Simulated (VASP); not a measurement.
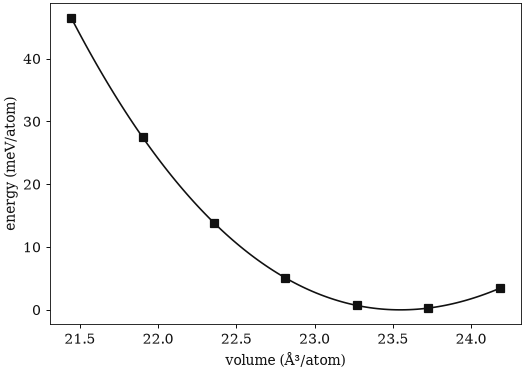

The figure shows the energy against volume for AlAs, space group P6_3mc (No. 186).

Structure:
```
CELL_PARAMETERS angstrom
4.00239 0.00000 0.00000
-2.00120 3.46617 0.00000
0.00000 0.00000 6.57780
ATOMIC_POSITIONS crystal
As 0.66667 0.33333 0.87532
As 0.33333 0.66667 0.37532
Al 0.66667 0.33333 0.50068
Al 0.33333 0.66667 0.00068
```

How it was computed, with VASP 6.6.1: plane-wave DFT, no spin polarisation; energies at scaled volumes of the given cell, shape and fractions fixed, counted from the fit's minimum, third-order Birch-Murnaghan fit. Level: PBE.

k mesh 8×8×4; occupations Fermi–Dirac; smearing width 0.05 eV; potentials VASP PAW PBE potentials, recommended; wave cutoff 520 eV.

From this curve and the settings, what does the calculation give for the pressure at the same points?

The pressure falls from 7.69 GPa at volume 21.44 Å³/atom to −1.69 GPa at 24.18 Å³/atom, and changes sign near 23.55 Å³/atom.

```
volume (Å³/atom)  pressure (GPa)
           21.44            7.69
           21.90            5.70
           22.36            3.90
           22.81            2.28
           23.27            0.82
           23.73           -0.50
           24.18           -1.69
```

Note: the atomic fractions, and in a volume scan the shape, are frozen while scaling, which makes layered, chain and framework solids too stiff.

Wall time of the runs with 4 atoms in the input: PBE equation of state (7 runs), 19 s to 2.5 min each; PBE single point, 23 s. They ran on one MPI rank of AMD EPYC 9R45 (Zen 5). Launch command: `mpirun -np 1 vasp_std > vasp.out`. This isn't a like-for-like benchmark. The hosts were shared with other jobs.
